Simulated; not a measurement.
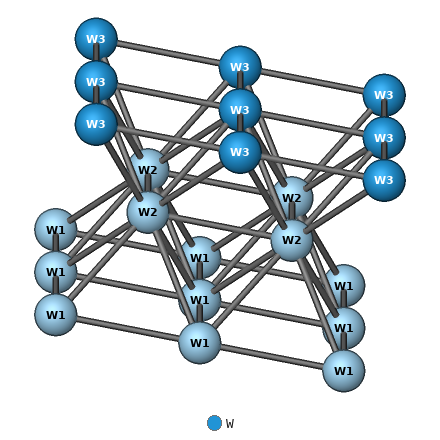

The system is O on a W(100) slab cut from the Fm-3m phase, its upper half relaxed before the scan (3 atoms of substrate and one adsorbate in a 1 × 1 cell); the picture shows it without the atoms that are moved over the map. 
- O is moved over the surface cell; relaxed at each place: the height of the adsorbate's atoms; substrate rigid; the origin of the map has the adsorbate above W3.
- Places are given modulo a cell vector. The map is drawn in real space over the plane of the surface.
- The scan uses a 6 × 6 grid; 10 points were computed and 26 follow by symmetry.
- Energies are in eV, from the lowest grid point.
- With one adsorbate in each 1 × 1 cell, its nearest image is 2.9 Å away, so neighbouring adsorbates interact. The runs have no spin polarisation; a magnetic state may lie lower.
- Method: DFT PBE, scalar-relativistic, plane waves, PAW. Settings: cutoff 420 eV, k-mesh 9×9×1, gaussian smearing 0.1 eV, no spin polarisation.

Range: position of O4 along the first surface vector from 0.000 to 0.833; position of O4 along the second surface vector from 0.000 to 0.833.

> What landscape does the calculation give?

The lowest grid point is at a bridge site between two W atoms, (0/6, 3/6) of the cell vectors; the map holds 2 wells of about this depth. There is a further well near a fourfold hollow over a second-layer W atom, (3/6, 3/6) of the cell vectors (0.44 eV above the lowest at that grid point). The highest grid point, (2/6, 2/6) of the cell vectors [nearest 1 W at 1.84 Å], lies 0.78 eV above the lowest. On the interpolated surface the easiest way out of the lowest well to a well of about the same depth near a bridge site between two W atoms, (3/6, 0/6) of the cell vectors passes a barrier of about 0.68 eV. At the lowest point the adsorbate has 2 W at 1.91 Å as nearest neighbours, at the highest 1 W at 1.84 Å. Its relaxed height above the top atom is 1.27 Å at the lowest and 1.25 Å at the highest point.

```csv
"second ↓, first →",0/6,1/6,2/6,3/6,4/6,5/6
5/6,0.68,0.72,0.63,0.30,0.63,0.72
4/6,0.51,0.63,0.78,0.76,0.78,0.63
3/6,0.00,0.30,0.76,0.44,0.76,0.30
2/6,0.51,0.63,0.78,0.76,0.78,0.63
1/6,0.68,0.72,0.63,0.30,0.63,0.72
0/6,0.67,0.68,0.51,0.00,0.51,0.68
```

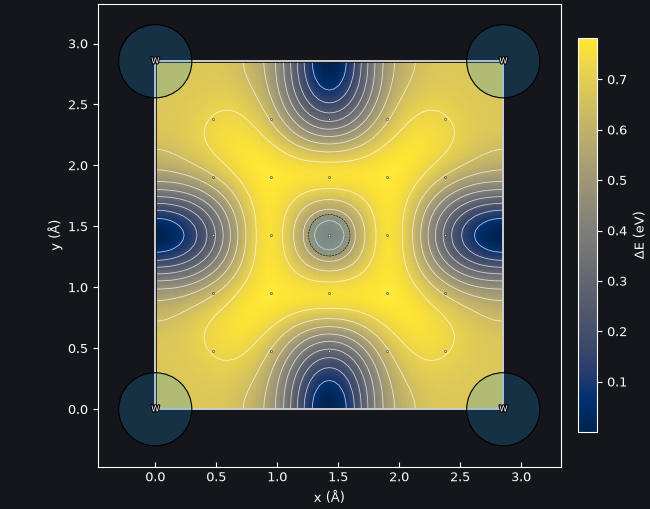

In the figure: a smooth colour map with a few white contour lines, dots at the grid points, labelled circles for the atoms of the top layer and small ones for the second layer, the outline of one cell of the plane. Between grid points the surface is interpolated.

Time for the 10 points that were run: 6.5 min on 1 thread of AMD EPYC 7R43 64-Core Processor (Zen 3) (shared host).

PAW datasets: the set soft_1.
